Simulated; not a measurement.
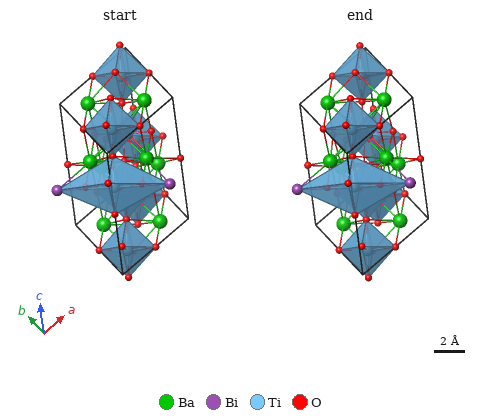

The structure of a defect cell of composition Ba₆Ti₅BiO₁₈ before (left) and after (right) a relaxation, at one scale.

Style: polyhedral. Shown: the cell of the calculation (origin shifted), from a free direction.

Computed with an electronic-structure code, DFT PBEsol, scalar-relativistic, plane waves, PAW.

Input
```yaml
crystal:
  lattice:
    - [-3.9499158404, 0.0, -5.6773134593]
    - [3.9499158404, 0.0, -5.6773134593]
    - [0.0, -8.485353765, -2.8386567297]
  atoms:
    - { symbol: Ba, position: [0.3315173702, 0.3315173702, 0.6666666667] }
    - { symbol: Ba, position: [0.1648507035, 0.1648507035, 0.3333333333] }
    - { symbol: Ba, position: [0.8315173702, 0.8315173702, 0.6666666667] }
    - { symbol: Ba, position: [0.9981840368, 0.9981840368, 1.0] }
    - { symbol: Ba, position: [0.6648507035, 0.6648507035, 0.3333333333] }
    - { symbol: Ba, position: [0.4981840368, 0.4981840368, 0.0] }
    - { symbol: Bi, position: [0.3250937907, 0.8250937907, 0.6666666667], spin: 0.143 }
    - { symbol: Ti, position: [0.1584271241, 0.6584271241, 0.3333333333] }
    - { symbol: Ti, position: [0.8250937907, 0.3250937907, 0.6666666667] }
    - { symbol: Ti, position: [0.9917604574, 0.4917604574, 0.0] }
    - { symbol: Ti, position: [0.6584271241, 0.1584271241, 0.3333333333] }
    - { symbol: Ti, position: [0.4917604574, 0.9917604574, 0.0] }
    - { symbol: O, position: [0.2563127585, 0.7563127585, 0.5029473965], spin: 0.143 }
    - { symbol: O, position: [0.0896460918, 0.5896460918, 0.1696140632] }
    - { symbol: O, position: [0.7563127585, 0.2563127585, 0.5029473965] }
    - { symbol: O, position: [0.9229794251, 0.4229794251, 0.8362807299] }
    - { symbol: O, position: [0.5896460918, 0.0896460918, 0.1696140632] }
    - { symbol: O, position: [0.4229794251, 0.9229794251, 0.8362807299], spin: 0.143 }
    - { symbol: O, position: [0.1744531234, 0.6744531234, 0.8303859368], spin: 0.143 }
    - { symbol: O, position: [0.0077864567, 0.5077864567, 0.4970526035] }
    - { symbol: O, position: [0.6744531234, 0.1744531234, 0.8303859368] }
    - { symbol: O, position: [0.8411197901, 0.3411197901, 0.1637192701] }
    - { symbol: O, position: [0.5077864567, 0.0077864567, 0.4970526035], spin: 0.143 }
    - { symbol: O, position: [0.3411197901, 0.8411197901, 0.1637192701] }
    - { symbol: O, position: [0.5893396239, 0.5893396239, 0.6666666667], spin: 0.143 }
    - { symbol: O, position: [0.4226729572, 0.4226729572, 0.3333333333] }
    - { symbol: O, position: [0.0893396239, 0.0893396239, 0.6666666667], spin: 0.143 }
    - { symbol: O, position: [0.2560062905, 0.2560062905, 0.0] }
    - { symbol: O, position: [0.9226729572, 0.9226729572, 0.3333333333] }
    - { symbol: O, position: [0.7560062905, 0.7560062905, 0.0] }
  host:
    lattice:
      - [3.9499158404, 0.0, 0.0]
      - [0.0, 2.828451255, 2.8386567297]
      - [0.0, -2.828451255, 2.8386567297]
    atoms:
      - { symbol: Ba, position: [0.0, 0.0036319263, 0.0036319263] }
      - { symbol: Ti, position: [0.5, 0.5164790852, 0.5164790852] }
      - { symbol: O, position: [0.5, 0.98147969, 0.4903218796] }
      - { symbol: O, position: [0.5, 0.4903218796, 0.98147969] }
      - { symbol: O, position: [0.0, 0.4879874189, 0.4879874189] }
basis:
  ecutwfc: 420
  xc_grid: 2
kpoints:
  mp_grid: { grid: [2, 2, 2], shift: [0.5, 0.5, 0.5] }
hamiltonian:
  xc: pbesol
scf:
  occupations: { method: gaussian, width: 0.02 }
  lower_state_search: "off"
output:
  forces: true
  stress: false
  eigenvalues: true
  populations: true
  charged_corrections: { defect_position: [0.32509379, 0.82509379, 0.66666667] }
magnetization:
  spin_polarized: true
relax:
  adjacent_minimum: "off"
  f_tol: 0.03
  max_steps: 40
```

Run as
```bash
dft run input.yaml --threads 8 --pin off --max-ram 16384MiB --backend cpu --events-out ev --progress --plain --runs-dir out
```

Describe what moved and what it gained.

Answer. The largest moves, 0.21 Å, are those of O13 and O19. O13 goes along [−1 −1 −2]. By element the largest moves are O 0.21 Å, Ti 0.14 Å, Bi 0.12 Å, Ba 0.05 Å. The lattice vectors keep their values. Some distances before and after: Bi7–O19 1.866 → 2.156 Å, Bi7–O13 1.866 → 2.150 Å, Ti10–O19 2.147 → 1.914 Å, Ti8–O13 2.147 → 1.943 Å. Bond angles that change, for instance: O26–Ti11–O29 170.6° → 178.9°, Ba3–O25–Bi7 94.7° → 88.1°, O17–Ti12–O24 89.8° → 95.7°. Over 10 geometry steps the energy falls by 2.307 eV per cell of the calculation. Largest force component: 5.9 eV/Å at the start, 0.01 eV/Å at the end. The program noted that the starting moments weren't kept. The run may lie on a higher electronic state than the lowest, so the end point isn't shown to be the ground-state structure.

Limits of the set-up: the k-point mesh is coarse for a cell with partly filled bands; the periodic images lie only 6.9 Å apart, so the values are limited by the cell's size.

Time and hardware: the PBEsol relaxation behind this (30 atoms in its input) needed 80 s (wall time) on 8 threads of Intel Xeon Platinum 8581C (Emerald Rapids), with a peak memory of 2.4 GiB. The machine was shared, and the program was a development build.
